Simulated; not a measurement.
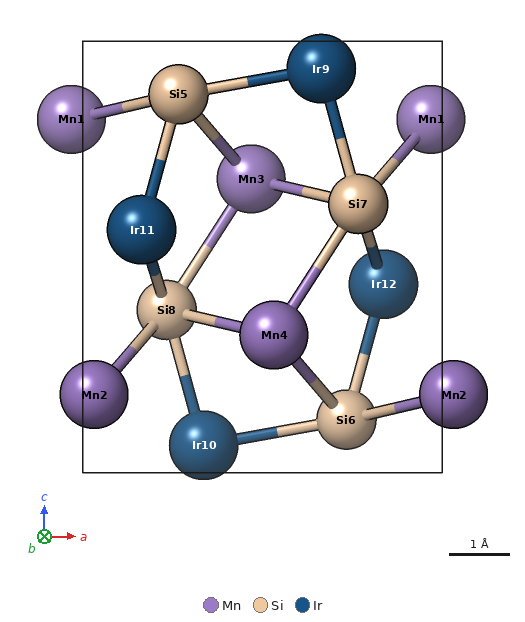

The input geometry of the first run (ball-and-stick view of the cell of the calculation, along the b axis; atoms are numbered from 1 in the order of the input).

# What a change does: band-structure calculation on MnIrSi

System: MnIrSi (Pnma, 12 atoms in the cell).
Method of the first run: DFT PBE, scalar-relativistic, plane waves, PAW, spin-polarised.

The structure comes from a database or a generator, so it may or may not be a known phase. Text and figures count atoms from 1; the logs count them from 0 in places.

**Input, the first run**
```yaml
crystal:
  lattice:
    - [6.0352537018, 0.0, 0.0]
    - [0.0, 3.8549990855, 0.0]
    - [0.0, 0.0, 7.2395158456]
  atoms:
    - { symbol: Mn, position: [0.9684009154, 0.75, 0.8189599264], spin: 3.67 }
    - { symbol: Mn, position: [0.0315990846, 0.25, 0.1810400736], spin: 3.67 }
    - { symbol: Mn, position: [0.4684009154, 0.75, 0.6810400736], spin: 3.67 }
    - { symbol: Mn, position: [0.5315990846, 0.25, 0.3189599264], spin: 3.67 }
    - { symbol: Si, position: [0.2664078342, 0.25, 0.8770980389] }
    - { symbol: Si, position: [0.7335921658, 0.75, 0.1229019611] }
    - { symbol: Si, position: [0.7664078342, 0.25, 0.6229019611] }
    - { symbol: Si, position: [0.2335921658, 0.75, 0.3770980389] }
    - { symbol: Ir, position: [0.6635757767, 0.25, 0.9367052759], spin: 0.19 }
    - { symbol: Ir, position: [0.3364242233, 0.75, 0.0632947241], spin: 0.19 }
    - { symbol: Ir, position: [0.1635757767, 0.25, 0.5632947241], spin: 0.19 }
    - { symbol: Ir, position: [0.8364242233, 0.75, 0.4367052759], spin: 0.19 }
basis:
  ecutwfc: 420
kpoints:
  mp_grid: { grid: [6, 10, 6] }
  band_path:
    path:
      - [[0.0, 0.0, 0.0], [0.5, 0.0, 0.0], [0.5, 0.5, 0.0], [0.0, 0.5, 0.0], [0.0, 0.0, 0.0], [0.0, 0.0, 0.5], [0.5, 0.0, 0.5], [0.5, 0.5, 0.5], [0.0, 0.5, 0.5], [0.0, 0.0, 0.5]]
      - [[0.5, 0.0, 0.0], [0.5, 0.0, 0.5]]
      - [[0.0, 0.5, 0.0], [0.0, 0.5, 0.5]]
      - [[0.5, 0.5, 0.0], [0.5, 0.5, 0.5]]
    npoints: 10
hamiltonian:
  xc: pbe
scf:
  occupations: { method: gaussian, width: 0.1 }
  n_extra_bands: 30
output:
  forces: true
  stress: true
  eigenvalues: true
  populations: true
  dos: { projected: true, de: 0.02, nscf_kmesh: { grid: [8, 12, 8] } }
  bader: false
  write_density: true
  write_potential: true
  elf: true
  volumetric_format: npy
magnetization:
  spin_polarized: true
checkpoint:
  read: start.run
  write: ck
  compress: false
  write_wavefunctions: false
  write_every: 100000
```

Launched with:
```bash
dft run input.yaml --threads 4 --pin off --max-ram 8192MiB --backend cpu --events-out ev --progress --plain --runs-dir out
```

Hardware: 4 threads of Intel Xeon @ 2.50GHz (Skylake/Cascade Lake), 32 GiB of memory available, shared host.

**Output, shortened to warnings, some set-up lines, iterations and results (the first run)**
```
Warning: checkpoint.read: spin seed differs: saved 12f663a7f5f6…, current 4ec18e346918…; the loaded state replaces the seed-built initial guess (but the starting_ns of a DFT+U solve that opens without the state's occupation matrices), so the run may converge into the producing seed's basin, or, where the symmetry group that follows from this deck's starting moments and starting_ns does not hold …
Basis set: ecut = 420 eV, 3269 PW (Γ), exchange–correlation on 90×54×100 points (8 copies of the dense FFT grid, shifted against one another)
Symmetry: 8 space group operations
k-points: 96 of 360
Initial density: read from a saved state, or passed on in memory by an earlier SCF of this step, an earlier step, the calling program or the single point that the run made first
[...]
SCF iter   1: F=—  HF=-65886.083232 eV  |F-HF|=—  |Δ(HF+E_count)|=         —  Δρ=3.56e-7 (↑3.56e-7 ↓2.57e-7)  dr2=2.42e-10  dr2_m=1.53e-11  M=14.025 μB ∫|m|=15.355 μB  …
SCF iter   2: F=—  HF=-65886.083230 eV  |F-HF|=—  |Δ(HF+E_count)|=   2.09e-6  Δρ=1.32e-7 (↑1.32e-7 ↓7.33e-8)  dr2=2.95e-11  dr2_m=1.76e-12  M=14.025 μB ∫|m|=15.355 μB  …
SCF iter   3: F=-65886.083230 eV  HF=-65886.083230 eV  |F-HF|=0.00e0  |Δ(HF+E_count)|=  2.91e-11  Δρ=8.73e-8 (↑8.73e-8 ↓5.12e-8)  dr2=1.08e-11  dr2_m=8.33e-13  M=14.025 μB …
SCF 1 converged in 3 iterations: F = -65886.083230 eV  dr2 = 1.08e-11
NSCF: frozen V_eff on 124 k-points
NSCF: frozen V_eff on 175 k-points
SCF converged after 3 iterations
Magnetization: 14.0251 μB (79.0125 up, 64.9875 down)
Absolute magnetization: 15.3636 μB (∫|ρ↑−ρ↓|, with the PAW one-centre terms)
Spin contamination: 0.7027 ħ² per cell (⟨S²⟩ above its minimum at these occupations)
Per-site moments (μB) at R_I (Å): [(3.339822572743211, 1.0796149211587784), (3.3398225727432127, 1.0796149211587789), (3.339822572743211, 1.0796149211587787), (3.339822572743211, 1.0796149211587787), (-0.057805917293870274, 0.9714501123172561), (-0.057805917293870995, 0.9714501123172564), …
Free energy (F): -65886.083230 eV
Harris-Foulkes:  -65886.083230 eV  (|F-HF|=0.00e0)
Internal energy: -65886.050583 eV  (E = F + TS)
E sigma→0 (E₀):  -65886.066906 eV
Entropy (-TS):   -0.032647 eV (-2.721 meV/atom)
Fermi energy:    17.283312 eV
--- Per-component energies (eV) ---
  E_band       = -1523.905574
  E_kinetic    = 3884.664188
  E_local      = -14233.804281  (includes V_loc(G=0)·N_el)
  E_nonlocal   = 1376.806278
  E_hartree    = 5790.035066
  E_xc         = -1752.160113
  E_vxc        = -1975.850514  (∫ρ·V_xc dr)
  E_paw        = -44160.283865  (= ΣΔE_a)
  E_vpaw       = -2155.791927  (= ΣTr[D̂ρ^β])
  E_aug_tail   = 0.000242  (compensation charges beyond the density's cutoff)
  E_ewald      = -16791.308098
  E_smearing   = -0.032647  (= −TS)
  E_closure    = -0.000000  (closes the sum)
  Σ components = -65886.083230   (vs F -65886.083230, Δ=0.00e0)
--- Forces (eV/Å), atoms counted from 1 ---
  atom   1  Mn    -0.00149732     0.00000000     0.00196697
  atom   2  Mn     0.00149732     0.00000000    -0.00196697
  atom   3  Mn    -0.00149732     0.00000000    -0.00196697
  atom   4  Mn     0.00149732     0.00000000     0.00196697
  atom   5  Si     0.00003376     0.00000000     0.00331057
  atom   6  Si    -0.00003376     0.00000000    -0.00331057
  atom   7  Si     0.00003376     0.00000000    -0.00331057
  atom   8  Si    -0.00003376     0.00000000     0.00331057
  atom   9  Ir     0.00364489     0.00000000     0.00130540
  atom  10  Ir    -0.00364489    -0.00000000    -0.00130540
  atom  11  Ir     0.00364489    -0.00000000    -0.00130540
  atom  12  Ir    -0.00364489     0.00000000     0.00130540
  max |Σ_I F_I| component: 1.82e-17 eV/Å
--- Stress (GPa, compression-positive) ---
        0.024276       0.000000       0.000000
        0.000000       0.008736       0.000000
        0.000000       0.000000       0.017658
[...]
```

For the second run the input was changed thus:
```diff
-  xc: pbe
+  xc: pbesol
-  write_density: true
-  write_potential: true
-  elf: true
-  volumetric_format: npy
-checkpoint:
-  read: start.run
-  write: ck
-  compress: false
-  write_wavefunctions: false
-  write_every: 100000
```

Predict how the results change.

The total energies belong to different methods, so their difference says nothing on which is more stable or more accurate. The net moment of the cell goes from 14.03 to 13.92 μB. The pressure goes from 0.02 to −6.66 GPa. The largest force goes from 0.004 to 0.067 eV/Å. The functional changes from PBE to PBEsol. Along LDA, PBEsol, PBE and RPBE the binding weakens and the preferred volume grows, so the same cell is under more pressure with the later ones.

**Output, shortened to warnings, some set-up lines, iterations and results (the second run)**
```
Basis set: ecut = 420 eV, 3269 PW (Γ), exchange–correlation on 90×54×100 points (8 copies of the dense FFT grid, shifted against one another)
Symmetry: 8 space group operations
k-points: 96 of 360
Initial density: superposition of atomic densities (chi_scale 0.1, normalization cell)
[...]
SCF iter   1: F=—  HF=-65162.118443 eV  |F-HF|=—  |Δ(HF+E_count)|=         —  Δρ=3.38e-2 (↑3.38e-2 ↓2.63e-2)  dr2=4.87e0  dr2_m=2.22e-1  M=13.668 μB ∫|m|=14.433 μB  β_m=0.30  …
SCF iter   2: F=—  HF=-65160.856735 eV  |F-HF|=—  |Δ(HF+E_count)|=    1.26e0  Δρ=1.87e-2 (↑1.67e-2 ↓1.87e-2)  dr2=1.22e0  dr2_m=1.25e-1  M=14.221 μB ∫|m|=15.086 μB  β_m=0.39  …
SCF iter   3: F=—  HF=-65161.830764 eV  |F-HF|=—  |Δ(HF+E_count)|=   9.74e-1  Δρ=1.23e-2 (↑1.23e-2 ↓9.52e-3)  dr2=4.12e-1  dr2_m=5.64e-2  M=14.285 μB ∫|m|=15.289 μB  β_m=0.62 …
SCF iter   4: F=—  HF=-65162.936098 eV  |F-HF|=—  |Δ(HF+E_count)|=    1.11e0  Δρ=6.84e-3 (↑6.84e-3 ↓4.70e-3)  dr2=2.07e-1  dr2_m=5.10e-3  M=14.141 μB ∫|m|=15.287 μB  β_m=0.81 …
SCF iter   5: F=—  HF=-65163.080119 eV  |F-HF|=—  |Δ(HF+E_count)|=         —  Δρ=1.95e-3 (↑1.95e-3 ↓1.11e-3)  dr2=6.05e-3  dr2_m=1.72e-3  M=13.916 μB ∫|m|=15.130 μB  β_m=0.81 …
SCF iter   6: F=—  HF=-65163.079871 eV  |F-HF|=—  |Δ(HF+E_count)|=   2.48e-4  Δρ=8.19e-4 (↑8.19e-4 ↓4.89e-4)  dr2=3.47e-3  dr2_m=7.50e-5  M=13.931 μB ∫|m|=15.151 μB  β_m=0.77 …
SCF iter   7: F=—  HF=-65163.079613 eV  |F-HF|=—  |Δ(HF+E_count)|=   2.58e-4  Δρ=8.17e-4 (↑8.17e-4 ↓2.75e-4)  dr2=8.38e-4  dr2_m=1.86e-4  M=13.913 μB ∫|m|=15.134 μB  β_m=0.73 …
SCF iter   8: F=—  HF=-65163.079593 eV  |F-HF|=—  |Δ(HF+E_count)|=   2.05e-5  Δρ=2.16e-4 (↑2.16e-4 ↓1.59e-4)  dr2=1.70e-4  dr2_m=1.78e-6  M=13.919 μB ∫|m|=15.141 μB  β_m=0.86 …
SCF iter   9: F=—  HF=-65163.079625 eV  |F-HF|=—  |Δ(HF+E_count)|=   3.20e-5  Δρ=5.89e-5 (↑5.89e-5 ↓2.59e-5)  dr2=6.49e-6  dr2_m=1.48e-6  M=13.924 μB ∫|m|=15.146 μB  β_m=0.93 …
SCF iter  10: F=—  HF=-65163.079631 eV  |F-HF|=—  |Δ(HF+E_count)|=   6.86e-6  Δρ=1.41e-5 (↑1.41e-5 ↓1.32e-5)  dr2=1.19e-6  dr2_m=3.18e-9  M=13.924 μB ∫|m|=15.146 μB  β_m=0.97 …
SCF iter  11: F=—  HF=-65163.079632 eV  |F-HF|=—  |Δ(HF+E_count)|=   1.80e-7  Δρ=3.38e-6 (↑2.19e-6 ↓3.38e-6)  dr2=4.82e-8  dr2_m=3.59e-9  M=13.923 μB ∫|m|=15.146 μB  β_m=0.98 …
SCF iter  12: F=-65163.079632 eV  HF=-65163.079632 eV  |F-HF|=2.92e-8  |Δ(HF+E_count)|=   1.37e-8  Δρ=2.19e-6 (↑2.19e-6 ↓1.66e-6)  dr2=3.32e-8  dr2_m=2.17e-10  M=13.923 μB …
SCF 1 converged in 12 iterations: F = -65163.079632 eV  dr2 = 3.32e-8
NSCF: frozen V_eff on 124 k-points
NSCF: frozen V_eff on 175 k-points
SCF converged after 12 iterations
Magnetization: 13.9234 μB (78.9617 up, 65.0383 down)
Absolute magnetization: 15.1545 μB (∫|ρ↑−ρ↓|, with the PAW one-centre terms)
Spin contamination: 0.6848 ħ² per cell (⟨S²⟩ above its minimum at these occupations)
Per-site moments (μB) at R_I (Å): [(3.308970767603558, 1.0796149211587784), (3.308970767603561, 1.0796149211587789), (3.3089707676035545, 1.0796149211587787), (3.3089707676035545, 1.0796149211587787), (-0.055511244407769576, 0.9714501123172561), (-0.055511244407770284, 0.9714501123172564), …
Free energy (F): -65163.079632 eV
Harris-Foulkes:  -65163.079632 eV  (|F-HF|=2.92e-8)
Internal energy: -65163.045798 eV  (E = F + TS)
E sigma→0 (E₀):  -65163.062715 eV
Entropy (-TS):   -0.033833 eV (-2.819 meV/atom)
Fermi energy:    17.127937 eV
--- Per-component energies (eV) ---
  E_band       = -1538.302692
  E_kinetic    = 3883.924650
  E_local      = -14246.441791  (includes V_loc(G=0)·N_el)
  E_nonlocal   = 1394.536532
  E_hartree    = 5780.800982
  E_xc         = -1740.096477
  E_vxc        = -1971.508536  (∫ρ·V_xc dr)
  E_paw        = -43446.327808  (= ΣΔE_a)
  E_vpaw       = -2160.391060  (= ΣTr[D̂ρ^β])
  E_aug_tail   = 0.000230  (compensation charges beyond the density's cutoff)
  E_ewald      = -16791.308098
  E_core_change = 1.865983  (= ΣΔE_core)
  E_smearing   = -0.033833  (= −TS)
  E_closure    = 0.000000  (closes the sum)
  Σ components = -65163.079632   (vs F -65163.079632, Δ=0.00e0)
--- Forces (eV/Å), atoms counted from 1 ---
  atom   1  Mn    -0.02128181     0.00000000    -0.01920039
  atom   2  Mn     0.02128181     0.00000000     0.01920039
  atom   3  Mn    -0.02128181     0.00000000     0.01920039
  atom   4  Mn     0.02128181     0.00000000    -0.01920039
  atom   5  Si     0.05145483     0.00000000     0.01724297
  atom   6  Si    -0.05145483     0.00000000    -0.01724297
  atom   7  Si     0.05145483    -0.00000000    -0.01724297
  atom   8  Si    -0.05145483     0.00000000     0.01724297
  atom   9  Ir    -0.05220271     0.00000000     0.04127897
  atom  10  Ir     0.05220271     0.00000000    -0.04127897
  atom  11  Ir    -0.05220271    -0.00000000    -0.04127897
  atom  12  Ir     0.05220271     0.00000000     0.04127897
  max |Σ_I F_I| component: 2.78e-17 eV/Å
--- Stress (GPa, compression-positive) ---
       -6.637649       0.000000       0.000000
        0.000000      -6.603672       0.000000
[...]
```

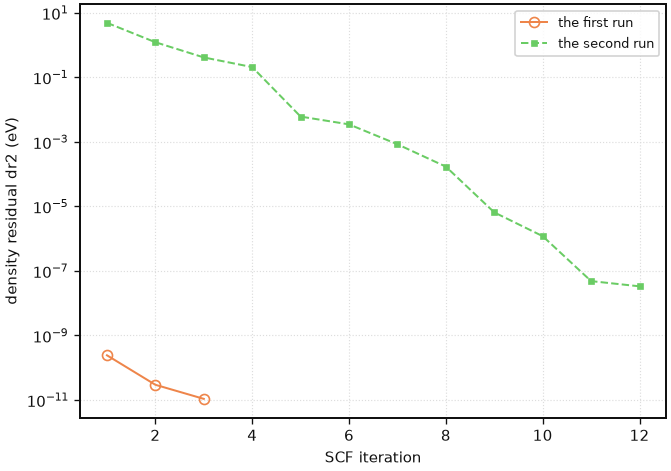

Convergence of the two runs: density residual dr2 against the SCF iteration. The first run takes 3 iterations in all, and the second run takes 12.

**The two runs side by side**

```csv
quantity,the first run,the second run
outcome,converged,converged
free energy per atom (eV),−5490.5069,−5430.2566
"energy per atom, smearing taken to zero (eV)",−5490.5056,−5430.2552
gap on the mesh (eV),0.00,0.00
net moment of the cell (μB),14.03,13.92
absolute moment of the cell (μB),15.36,15.15
pressure (GPa),0.02,−6.66
largest force (eV/Å),0.004,0.067
irreducible k-points,96,96
plane waves at Γ,3269,3269
wall time (shared host),2.2 min,2.7 min
```

For both runs: Spin–orbit coupling is left out, which matters for Ir. For the first run: Warnings: no lower state was ruled out. For the second run: The cell is under a tension of 6.7 GPa at this level, so it is not at its volume of zero pressure.
